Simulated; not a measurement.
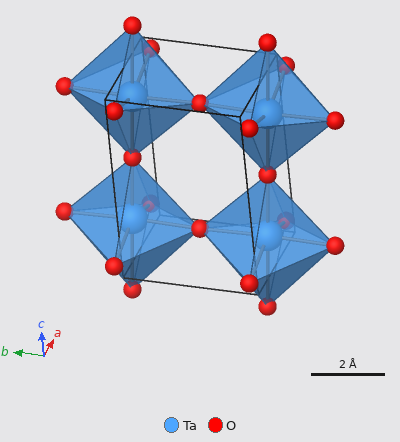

**Figure 1.** The structure (polyhedral view of the cell of the calculation, seen at an oblique angle; polyhedra are completed across the faces of the cell). An atom can appear more than once, as a periodic image.

## Run report: Ta₂O₅, band-structure calculation (part 1 of 2)

Ta₂O₅ (Cmmm, 7 atoms in the cell), computed with DFT, PBE with spin-orbit coupling, plane waves, PAW.

The structure derives from a Materials Project entry. The geometry comes from this level: r2SCAN.

**Output**
```
scf.n_extra_bands = 10 over 56 filled bands (N_el = 56.0): the run solves 66 bands
Engine: dft, aarch64-unknown-linux-gnu
Pseudopotentials: kind: paw_fr
Pseudopotential: Ta, paw_fr, valence charge 13, recommended cutoff 420 eV (normal), Ta.paw#standard-fr
Pseudopotential: O, paw_fr, valence charge 6, recommended cutoff 420 eV (normal), O.paw#standard-fr
Functional definition: PBE
  parameter kappa = 0.804
  parameter beta = 0.06672455060314922
  exchange = pbe_x(kappa = kappa, mu = beta*pi^2/3)
  correlation = pbe_c(beta = beta)
non-collinear run that drives no moment, with spin-orbit: no starting moment large enough to seed its density (crystal.atoms[].spin), no starting occupations that ask for one, no magnetisation constraint and no magnetic field, so the semilocal B_xc is pinned to zero
Crystal: 7 atoms, lattice volume = 96.491 Å³
Basis set: ecut = 420 eV, 1903 PW (Γ), exchange–correlation on 54×54×96 points (8 copies of the dense FFT grid, shifted against one another)
Bands: 66, of which v1, the nominal top of the filled ones, is band 56 counted from 1 (55 counted from 0)
Symmetry: 4 space group operations + 4 with time reversal
Magnetic group: BNS 10.43 (UNI 50), of the structure as read, at distance tolerance 4.6e-5 Å
k-points: 136 of 384
Projection manifold: j_resolved (fully-relativistic pseudo-atomic orbitals)
Non-local potential: Ta, projectors of the file, l = 0: 3, l = 1: 4, l = 2: 4, l = 3: 2
Non-local potential: O, projectors of the file, l = 0: 2, l = 1: 4, l = 2: 2
PAW form: soft (Blöchl's): semilocal exchange-correlation on the pseudo side does not see the compensation charge
PAW one-centre angular grid: Ta, 590 points (default); XC on 64 Gauss nodes
PAW one-centre angular grid: O, 110 points (default); XC on 64 Gauss nodes
Initial density: superposition of atomic densities (chi_scale 0.1, normalization cell, long waves kept (reshape's long-wave potential 0.02 eV rms))
Initial wavefunctions: pseudopotential atomic-orbital guess
Functional: x = pbe(κ = 0.804, μ = 0.2195149727645171), c = pbe(β = 0.06672455060314922)
SCF iter   1: F=—  HF=-22755.350080 eV  |F-HF|=—  |Δ(HF+E_count)|=         —  Δρ=7.45e-2  dr2=4.98e0  dr2_m=0.00e0 (ungated)  ethr=3.10e-3  |M|=0.00e0 ∫|m|=0.00e0 μB  |m|>n=0.0e0 m-floor=0.0e0 τ_xc=0.0e0  β_m=0.30  ⟨swp⟩=4.7  Hψ=19583  notcnv=0  defer=692
preconditioner: auto → Resta (q_TF=auto, 2.492 Å⁻¹)  ε∞=5.4  [insulator: Δε(μ)=2.917 eV  Ē_g=11.410 eV  n_scr=26 (ndim 8)  ℏωp=23.9 eV  f_vac=0.085  ε∞_Penn≈5.4]
spin=Noncollinear: Resta preconditioning applied to the charge; magnetization (m_x, m_y, m_z) channels mix plain (no charge-response kernel on spin).
SCF iter   2: F=—  HF=-22754.523587 eV  |F-HF|=—  |Δ(HF+E_count)|=   8.26e-1  Δρ=4.33e-2  dr2=1.52e0  dr2_m=0.00e0 (ungated)  ethr=3.10e-3  |M|=0.00e0 ∫|m|=0.00e0 μB  |m|>n=0.0e0 m-floor=0.0e0 τ_xc=0.0e0  β_m=0.44  ⟨swp⟩=2.0  Hψ=7715  notcnv=0  defer=638
SCF iter   3: F=—  HF=-22754.293514 eV  |F-HF|=—  |Δ(HF+E_count)|=   2.30e-1  Δρ=2.04e-2  dr2=3.59e-1  dr2_m=0.00e0 (ungated)  ethr=2.71e-3  |M|=0.00e0 ∫|m|=0.00e0 μB  |m|>n=0.0e0 m-floor=0.0e0 τ_xc=0.0e0  β_m=0.63  ⟨swp⟩=2.9  Hψ=7153  notcnv=0  defer=766
SCF iter   4: F=—  HF=-22754.249528 eV  |F-HF|=—  |Δ(HF+E_count)|=   4.40e-2  Δρ=4.28e-3  dr2=2.49e-2  dr2_m=0.00e0 (ungated)  ethr=6.41e-4  |M|=0.00e0 ∫|m|=0.00e0 μB  |m|>n=0.0e0 m-floor=0.0e0 τ_xc=0.0e0  β_m=0.75  ⟨swp⟩=2.8  Hψ=8308  notcnv=0  defer=802
SCF iter   5: F=—  HF=-22754.257486 eV  |F-HF|=—  |Δ(HF+E_count)|=   7.96e-3  Δρ=3.09e-3  dr2=1.03e-2  dr2_m=0.00e0 (ungated)  ethr=4.45e-5  |M|=0.00e0 ∫|m|=0.00e0 μB  |m|>n=0.0e0 m-floor=0.0e0 τ_xc=0.0e0  β_m=0.75  ⟨swp⟩=2.0  Hψ=7282  notcnv=0  defer=816
SCF iter   6: F=—  HF=-22754.261260 eV  |F-HF|=—  |Δ(HF+E_count)|=   3.77e-3  Δρ=7.17e-4  dr2=7.36e-4  dr2_m=0.00e0 (ungated)  ethr=1.84e-5  |M|=0.00e0 ∫|m|=0.00e0 μB  |m|>n=0.0e0 m-floor=0.0e0 τ_xc=0.0e0  β_m=0.88  ⟨swp⟩=2.0  Hψ=6625  notcnv=0  defer=816
SCF iter   7: F=—  HF=-22754.262565 eV  |F-HF|=—  |Δ(HF+E_count)|=   1.31e-3  Δρ=2.41e-4  dr2=7.06e-5  dr2_m=0.00e0 (ungated)  ethr=1.31e-6  |M|=0.00e0 ∫|m|=0.00e0 μB  |m|>n=0.0e0 m-floor=0.0e0 τ_xc=0.0e0  β_m=0.94  ⟨swp⟩=2.0  Hψ=6520  notcnv=0  defer=816
SCF iter   8: F=—  HF=-22754.262810 eV  |F-HF|=—  |Δ(HF+E_count)|=   2.45e-4  Δρ=1.96e-4  dr2=3.24e-5  dr2_m=0.00e0 (ungated)  ethr=1.26e-7  |M|=0.00e0 ∫|m|=0.00e0 μB  |m|>n=0.0e0 m-floor=0.0e0 τ_xc=0.0e0  β_m=0.79  ⟨swp⟩=2.2  Hψ=7028  notcnv=0  defer=690
SCF iter   9: F=—  HF=-22754.262812 eV  |F-HF|=—  |Δ(HF+E_count)|=   1.61e-6  Δρ=6.31e-5  dr2=3.48e-6  dr2_m=0.00e0 (ungated)  ethr=5.78e-8  |M|=0.00e0 ∫|m|=0.00e0 μB  |m|>n=0.0e0 m-floor=0.0e0 τ_xc=0.0e0  β_m=0.85  ⟨swp⟩=2.0  Hψ=6766  notcnv=0  defer=690
SCF iter  10: F=—  HF=-22754.262817 eV  |F-HF|=—  |Δ(HF+E_count)|=   5.44e-6  Δρ=1.18e-5  dr2=1.59e-7  dr2_m=0.00e0 (ungated)  ethr=6.21e-9  |M|=0.00e0 ∫|m|=0.00e0 μB  |m|>n=0.0e0 m-floor=0.0e0 τ_xc=0.0e0  β_m=0.92  ⟨swp⟩=2.0  Hψ=6440  notcnv=0  defer=706
SCF iter  11: F=-22754.262818 eV  HF=-22754.262818 eV  |F-HF|=5.39e-9  |Δ(HF+E_count)|=   3.81e-7  Δρ=1.70e-6  dr2=4.90e-9  dr2_m=0.00e0 (ungated)  ethr=1.79e-10  |M|=0.00e0 ∫|m|=0.00e0 μB  |m|>n=0.0e0 m-floor=0.0e0 τ_xc=0.0e0  ⟨swp⟩=18.8  Hψ=34670  notcnv=0
SCF 1 converged in 11 iterations: F = -22754.262818 eV  dr2 = 4.90e-9
  greatest PAW one-centre occupation: 0.999 electrons in one spin orbital (limit 2), on the Ta atom at site 1 (counted from 0), in its partial waves of l = 0
```

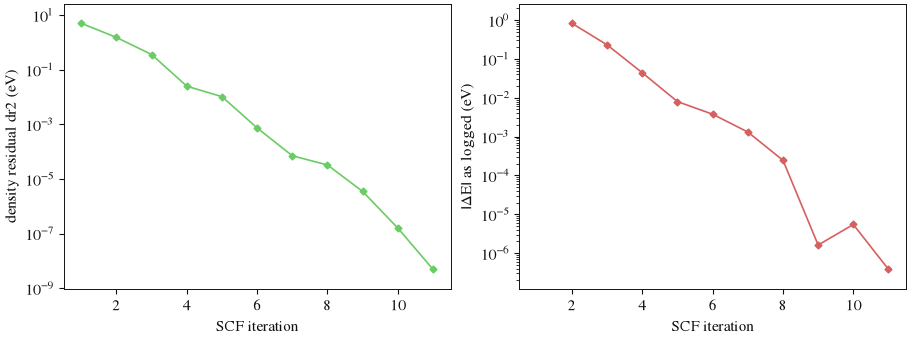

**Figure 2.** Convergence of the self-consistent field: density residual dr2 and size of the energy change against the SCF iteration. The residual falls at every step.

```
NSCF: frozen V_eff on 10 k-points
SCF converged after 11 iterations
Magnetization: |M| = 0.0000 μB,  M = (+0.0000, +0.0000, +0.0000) μB
Absolute magnetization: 0.0000 μB (∫|m|)
  site 0: m = (+0.0000, +0.0000, +0.0000) μB, |m| = 0.0000 μB  (R = 0.78 Å)
  site 1: m = (+0.0000, +0.0000, +0.0000) μB, |m| = 0.0000 μB  (R = 0.78 Å)
  site 2: m = (+0.0000, +0.0000, +0.0000) μB, |m| = 0.0000 μB  (R = 0.80 Å)
  site 3: m = (+0.0000, +0.0000, +0.0000) μB, |m| = 0.0000 μB  (R = 0.80 Å)
  site 4: m = (+0.0000, +0.0000, +0.0000) μB, |m| = 0.0000 μB  (R = 0.82 Å)
  site 5: m = (+0.0000, +0.0000, +0.0000) μB, |m| = 0.0000 μB  (R = 0.82 Å)
  site 6: m = (+0.0000, +0.0000, +0.0000) μB, |m| = 0.0000 μB  (R = 0.78 Å)
Free energy (F): -22754.262818 eV
Harris-Foulkes:  -22754.262818 eV  (|F-HF|=5.39e-9)
Internal energy: -22754.262818 eV  (E = F + TS)
E sigma→0 (E₀):  -22754.262818 eV
Fermi energy:    7.133846 eV
--- Per-component energies (eV) ---
  E_band       = -549.156592
  E_kinetic    = 1602.608034
  E_local      = -4419.797568  (includes V_loc(G=0)·N_el)
  E_nonlocal   = 262.105150
  E_hartree    = 1642.899564
  E_xc         = -802.588751
  E_vxc        = -874.667610  (∫ρ·V_xc dr)
  E_paw        = -17623.924901  (= ΣΔE_a)
  E_vpaw       = -405.216239  (= ΣTr[D̂ρ^β])
  E_aug_tail   = 0.012409  (compensation charges beyond the density's cutoff)
  E_ewald      = -3415.576754
  E_smearing   = -0.000000  (= −TS)
  E_closure    = 0.000000  (closes the sum)
  Σ components = -22754.262818   (vs F -22754.262818, Δ=0.00e0)
--- Forces (eV/Å), atoms counted from 1 ---
  atom   1  Ta     0.00023799    -0.00000000     0.02710169
  atom   2  Ta    -0.00023799     0.00000000    -0.02710169
  atom   3  O     -0.00024902     0.00000000    -0.02696581
  atom   4  O      0.00024902    -0.00000000     0.02696581
  atom   5  O     -0.00047945    -0.00000000    -0.06237058
  atom   6  O      0.00047945     0.00000000     0.06237058
  atom   7  O      0.00000000     0.00000000     0.00000000
  max |Σ_I F_I| component: 5.42e-20 eV/Å
--- Stress (GPa, compression-positive) ---
        4.439022       0.000000       0.003591
        0.000000       5.384638      -0.000000
        0.003591      -0.000000       4.861567
  P = ⅓ Tr σ = 4.8951 GPa (48.951 kbar)
--- Band table (eV; the first three rows and the last of 136) ---
  k-point 0: bands = ["-60.4546", "-60.4546", "-60.4461", "-60.4461", "-33.4051", "-33.4051", "-33.3584", "-33.3584", "-24.9596", "-24.9596", "-24.7223", "-24.7223", "-24.6884", "-24.6884", "-24.6606", "-24.6606", "-11.3357", "-11.3357", "-10.5471", "-10.5471", "-9.9055", "-9.9055", "-9.8339", "-9.8339", "-9.8283", "-9.8283", "1.9583", "1.9583", "2.0799", "2.0799", "2.3416", "2.3416", "3.8369", "3.8369", "3.9866", "3.9866", "4.4532", "4.4532", "4.7635", "4.7635", "5.1009", "5.1009", "5.3915", "5.3915", "5.6537", "5.6537", "6.0849", "6.0849", "6.2428", "6.2428", "6.3280", "6.3280", "6.5270", "6.5270", "6.5873", "6.5873", "9.4328", "9.4328", "9.7482", "9.7482", "10.0821", "10.0821", "11.5404", "11.5404", "11.5779", "11.5779"]
  k-point 1: bands = ["-60.4545", "-60.4545", "-60.4462", "-60.4462", "-33.4040", "-33.4040", "-33.3595", "-33.3595", "-24.9520", "-24.9520", "-24.7299", "-24.7299", "-24.6875", "-24.6875", "-24.6622", "-24.6622", "-11.3123", "-11.3123", "-10.5483", "-10.5483", "-9.9266", "-9.9266", "-9.8868", "-9.8868", "-9.7775", "-9.7775", "1.6809", "1.6809", "2.1197", "2.1197", "2.6033", "2.6033", "3.8549", "3.8549", "4.0509", "4.0509", "4.4363", "4.4363", "4.7152", "4.7152", "5.0710", "5.0710", "5.4062", "5.4062", "5.6851", "5.6851", "6.1015", "6.1015", "6.2436", "6.2436", "6.2996", "6.2996", "6.5134", "6.5134", "6.5650", "6.5650", "9.4218", "9.4218", "9.7651", "9.7651", "10.0678", "10.0678", "11.5202", "11.5202", "11.6120", "11.6120"]
  k-point 2: bands = ["-60.4544", "-60.4544", "-60.4463", "-60.4463", "-33.4011", "-33.4011", "-33.3624", "-33.3624", "-24.9308", "-24.9308", "-24.7509", "-24.7509", "-24.6867", "-24.6867", "-24.6649", "-24.6649", "-11.2516", "-11.2516", "-10.5519", "-10.5519", "-10.0138", "-10.0138", "-9.8914", "-9.8914", "-9.7449", "-9.7449", "1.3951", "1.3951", "2.0637", "2.0637", "3.0197", "3.0197", "3.8967", "3.8967", "4.2204", "4.2204", "4.3884", "4.3884", "4.5974", "4.5974", "4.9842", "4.9842", "5.4406", "5.4406", "5.7646", "5.7646", "6.1472", "6.1472", "6.2240", "6.2240", "6.2468", "6.2468", "6.4764", "6.4764", "6.5054", "6.5054", "9.3987", "9.3987", "9.8050", "9.8050", "10.0330", "10.0330", "11.4691", "11.4691", "11.6916", "11.6916"]
  k-point 135: bands = ["-60.4489", "-60.4489", "-60.4485", "-60.4485", "-33.4129", "-33.4129", "-33.4040", "-33.4040", "-24.9683", "-24.9683", "-24.9289", "-24.9289", "-24.8086", "-24.8086", "-24.7719", "-24.7719", "-10.2879", "-10.2879", "-9.8756", "-9.8756", "-9.5675", "-9.5675", "-8.3386", "-8.3386", "-8.3070", "-8.3070", "1.2508", "1.2508", "1.4256", "1.4256", "1.5244", "1.5244", "1.5285", "1.5285", "2.0583", "2.0583", "2.1675", "2.1675", "2.2692", "2.2692", "3.2850", "3.2850", "3.4726", "3.4726", "3.6980", "3.6980", "4.6584", "4.6584", "5.1685", "5.1685", "6.4923", "6.4923", "7.0307", "7.0307", "7.1338", "7.1338", "10.4190", "10.4190", "12.1903", "12.1903", "12.7665", "12.7665", "13.3716", "13.3716", "13.6569", "13.6569"]
```

**File rho_z.tsv**
```
# z_ang	rho[e/angstrom^3]	m_x[e/angstrom^3]	m_y[e/angstrom^3]	m_z[e/angstrom^3]	m_norm[e/angstrom^3]
# format = dft-planar-average/11
# lattice	3.837839785	0.000000000	-0.029897724
# lattice	0.000000000	3.857853121	0.000000000
# lattice	-1.868101302	0.000000000	6.531657598
# sites	7
# site	73	0.999678430	0.000000000	5.150072212
# site	73	0.970060053	0.000000000	1.351687662
# site	8	1.000118719	1.928926561	5.199079872
# site	8	0.969619764	1.928926561	1.302680003
# site	8	-0.915225132	0.000000000	5.678364695
# site	8	2.884963616	0.000000000	0.823395180
# site	8	0.984869242	0.000000000	3.250879937
0.000000	1.746870e-1	0.000000e0	0.000000e0	0.000000e0	0.000000e0
0.141532	1.927741e-1	0.000000e0	0.000000e0	0.000000e0	0.000000e0
0.283065	2.516443e-1	0.000000e0	0.000000e0	0.000000e0	0.000000e0
0.424597	3.638076e-1	0.000000e0	0.000000e0	0.000000e0	0.000000e0
0.566129	5.358951e-1	0.000000e0	0.000000e0	0.000000e0	0.000000e0
0.707662	7.534263e-1	0.000000e0	0.000000e0	0.000000e0	0.000000e0
0.849194	9.860994e-1	0.000000e0	0.000000e0	0.000000e0	0.000000e0
0.990726	1.188517e0	0.000000e0	0.000000e0	0.000000e0	0.000000e0
1.132259	1.307729e0	0.000000e0	0.000000e0	0.000000e0	0.000000e0
1.273791	1.321481e0	0.000000e0	0.000000e0	0.000000e0	0.000000e0
1.415323	1.249577e0	0.000000e0	0.000000e0	0.000000e0	0.000000e0
1.556856	1.115748e0	0.000000e0	0.000000e0	0.000000e0	0.000000e0
1.698388	9.266086e-1	0.000000e0	0.000000e0	0.000000e0	0.000000e0
1.839920	7.007303e-1	0.000000e0	0.000000e0	0.000000e0	0.000000e0
1.981453	4.814725e-1	0.000000e0	0.000000e0	0.000000e0	0.000000e0
2.122985	3.077848e-1	0.000000e0	0.000000e0	0.000000e0	0.000000e0
2.264517	1.960799e-1	0.000000e0	0.000000e0	0.000000e0	0.000000e0
2.406050	1.433041e-1	0.000000e0	0.000000e0	0.000000e0	0.000000e0
2.547582	1.341532e-1	0.000000e0	0.000000e0	0.000000e0	0.000000e0
2.689114	1.544473e-1	0.000000e0	0.000000e0	0.000000e0	0.000000e0
2.830647	2.030729e-1	0.000000e0	0.000000e0	0.000000e0	0.000000e0
2.972179	2.807858e-1	0.000000e0	0.000000e0	0.000000e0	0.000000e0
3.113711	3.706721e-1	0.000000e0	0.000000e0	0.000000e0	0.000000e0
3.255244	4.415678e-1	0.000000e0	0.000000e0	0.000000e0	0.000000e0
3.396776	4.680527e-1	0.000000e0	0.000000e0	0.000000e0	0.000000e0
3.538309	4.415678e-1	0.000000e0	0.000000e0	0.000000e0	0.000000e0
```

Cost: the run behind this (7 atoms in its input) took 90 s on 4 threads of Arm Neoverse V1, with a peak memory of 1.5 GiB. Launch command: `dft run input.yaml --threads 4 --pin off --max-ram 5529MiB --backend cpu --events-out ev --progress --plain --runs-dir out`. The host was shared, and the program was a development build.
